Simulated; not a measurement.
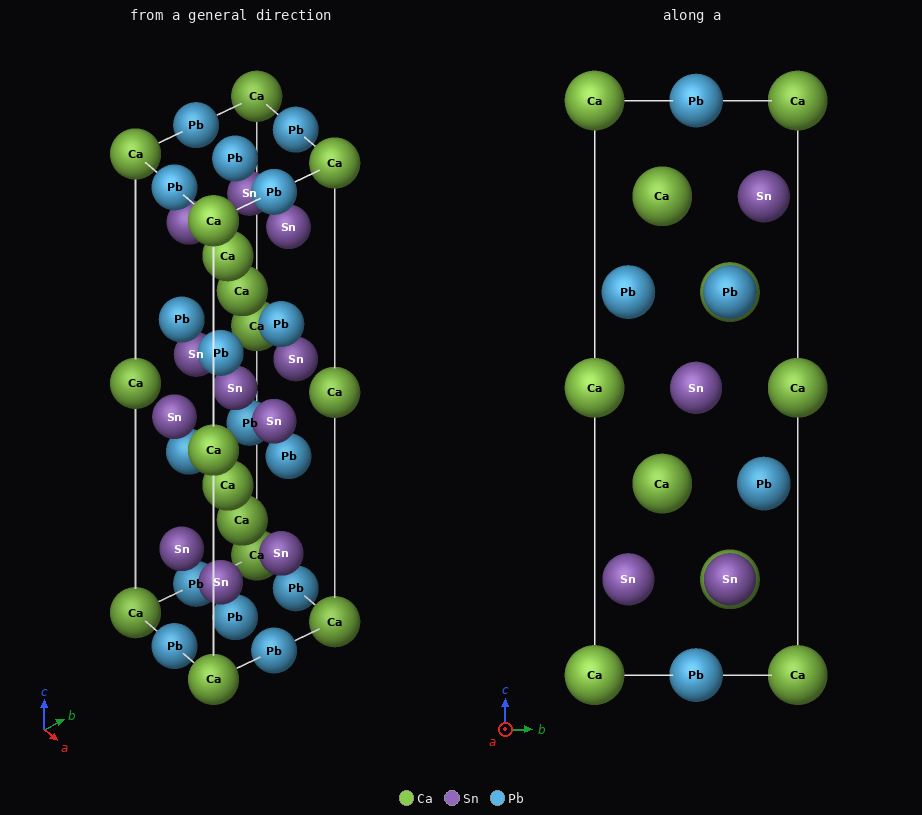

The crystal in a spheres-only representation, seen from a general direction and along the a axis. One conventional unit cell is outlined, and atoms on its boundary appear in each equivalent place.

Question: What ratio of elements does the structure have?

Answer: Ca2Sn3Pb3. The cell holds 6 Ca, 9 Sn, 9 Pb, counting shared atoms by their share.

Question: State the lattice type.

Answer: Rhombohedral (trigonal R) lattice; the crystal system is trigonal.

The model was built from a structure as deposited in the Crystallography Open Database, with elements exchanged, so it need not be a known form of the compound. Relaxation method: unnamed code, DFT PBE, scalar-relativistic, plane waves, PAW.

Cost: the PBE cell relaxation behind this (8 atoms in its input) needed 2 min of wall time on one thread (processor not recorded). The program was a development build.
